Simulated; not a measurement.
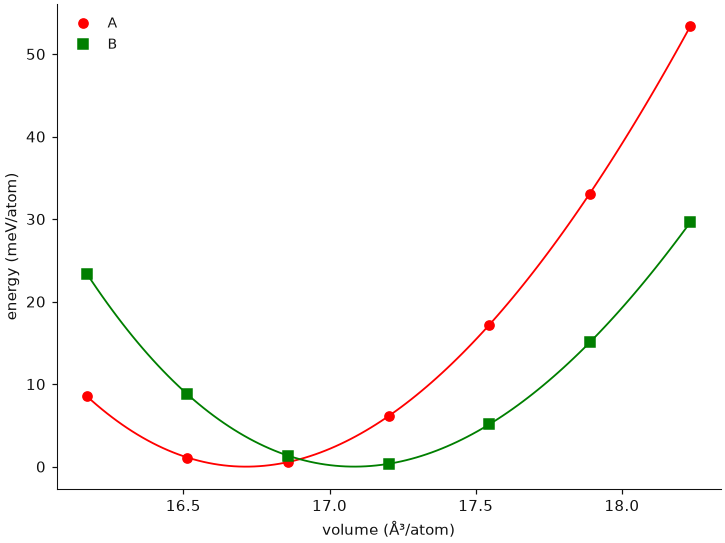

The figure compares two calculations of the energy against volume, each curve from its own zero. The first is for Al₂Pt, space group Fm-3m (No. 225).

The cell holds 3 atoms.

Calculation: all-electron LAPW DFT, no spin polarisation; energies at scaled volumes of the given cell, shape and fractions fixed, counted from the fit's minimum, third-order Birch-Murnaghan fit. Level: PBEsol.

- k mesh: 8×8×8
- occupations: Fermi–Dirac
- smearing width: 0.05 eV
- potentials: all electron LAPW, scalar relativistic
- program settings: basis error eV/atom 0.002

In the second, the level changes from PBEsol to LDA.

Question: Which of A and B is the second calculation, and what did the change do?

Answer: A. The equilibrium volume falls from 17.09 to 16.71 Å³/atom (−2.2 %) and the bulk modulus rises from 138 to 145 GPa (+5.1 %).

For both, limits of the calculation: spin-orbit coupling left out, heavy elements.

V0 and the bulk modulus come from third-order Birch–Murnaghan fits.

Wall-clock times with 3 atoms in the input: PBEsol equation of state, 51 s; LDA equation of state, 52 s. They ran on 2 threads of Arm Neoverse V1. Each time covers all that its run computed. The hosts were shared, so the times are rough. The program was a development build.
